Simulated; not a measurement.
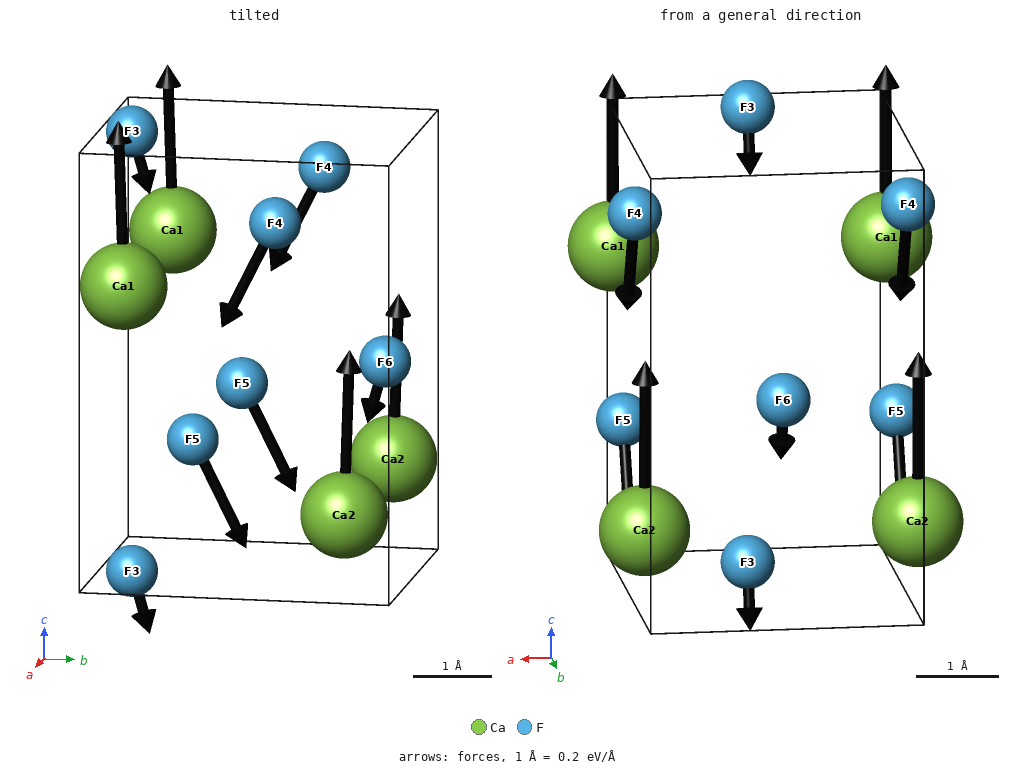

Crystal structure, spheres-only style, seen slightly off an axis and from a general direction. The edges of the simulation cell are marked. The arrows are the computed forces on the atoms.

System: CaF₂. Theory: DFT LDA, scalar-relativistic, plane waves, PAW. Numerical settings: cutoff 420 eV, an 8×6×4 mesh of k-points, Gaussian smearing of 0.05 eV, no spin polarisation.

Q: Are the forces small enough to call this converged?

A: No. The atoms still feel forces of up to about 0.33 eV/Å, far above a usual threshold of 0.01 to 0.03 eV/Å.

Q: Which atom is furthest from force balance?

A: Ca1 and Ca2, about 0.33 eV/Å.

Q: What is the mean force per element?

A: Mean magnitudes: about Ca 0.33 eV/Å, F 0.18 eV/Å.

Provenance: a structure listed in the Materials Project. The cell was then strained or its atoms displaced on purpose. An electronic-structure calculation with the program was run on it.

Time and hardware: the LDA single point behind this (6 atoms in its input) took 38 s of wall time on one thread of Intel Xeon at 2.5 GHz (Skylake/Cascade Lake), with a peak memory of 0.38 GiB. The host was shared, and the program was a development build.
